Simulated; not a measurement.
ScAg₄

```yaml
crystal:
  lattice:
    - [6.65108, 0.00000, 0.00000]
    - [0.00000, -6.65108, 0.00000]
    - [0.00000, 0.00000, -4.11670]
  atoms:
    - { symbol: Sc, position: [0.50000, 0.50000, 0.50000] }
    - { symbol: Sc, position: [0.00000, 0.00000, 0.00000] }
    - { symbol: Ag, position: [0.69928, 0.90045, 0.50000] }
    - { symbol: Ag, position: [0.19928, 0.40045, 0.00000] }
    - { symbol: Ag, position: [0.09955, 0.69928, 0.50000] }
    - { symbol: Ag, position: [0.59955, 0.19928, 0.00000] }
    - { symbol: Ag, position: [0.30072, 0.09955, 0.50000] }
    - { symbol: Ag, position: [0.80072, 0.59955, 0.00000] }
    - { symbol: Ag, position: [0.40045, 0.80072, 0.00000] }
    - { symbol: Ag, position: [0.90045, 0.30072, 0.50000] }
```

Space group I4/m; changed on purpose from its base cell (volume × 1.06, shape and atoms relaxed); computed pressure about −6 GPa in this cell; computed without spin polarisation.

All numbers below come from an electronic-structure code, DFT PBEsol, scalar-relativistic, plane waves, PAW.

Question: Predict the valence pseudo-density and electron localisation function between the atoms.

Answer: Sc–Ag (2.97 Å): ρ is about 0.17 e/Å³ halfway; the ELF is about 0.20 at the midpoint; no shared electron pair shows on this line.

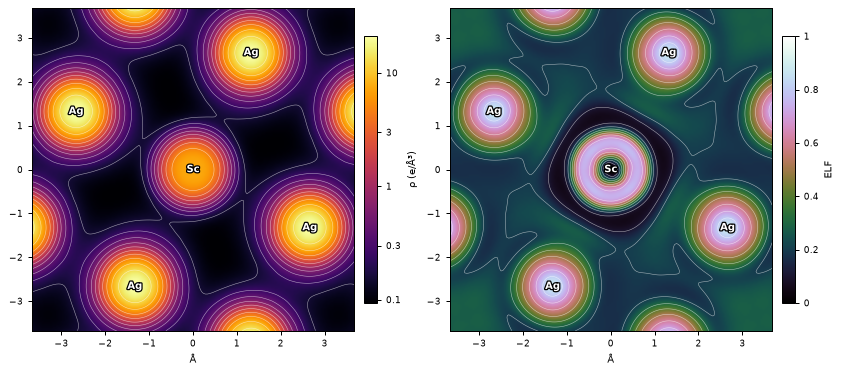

Computed valence pseudo-density and electron localisation function on the (001) plane of the conventional cell, in this order. 

Core electrons are frozen (PAW), and the valence fields are smoothed inside the atomic spheres.

Cost: the PBEsol fixed-volume relaxation behind this (5 atoms in its input) took 85 s of wall time on one thread of Arm Neoverse V1, with a peak memory of 0.72 GiB. The command was `dft run input.yaml --threads 1 --pin off --max-ram 2560MiB --backend cpu --events-out ev --progress --plain --runs-dir out`. The host was shared, and the program was a development build.
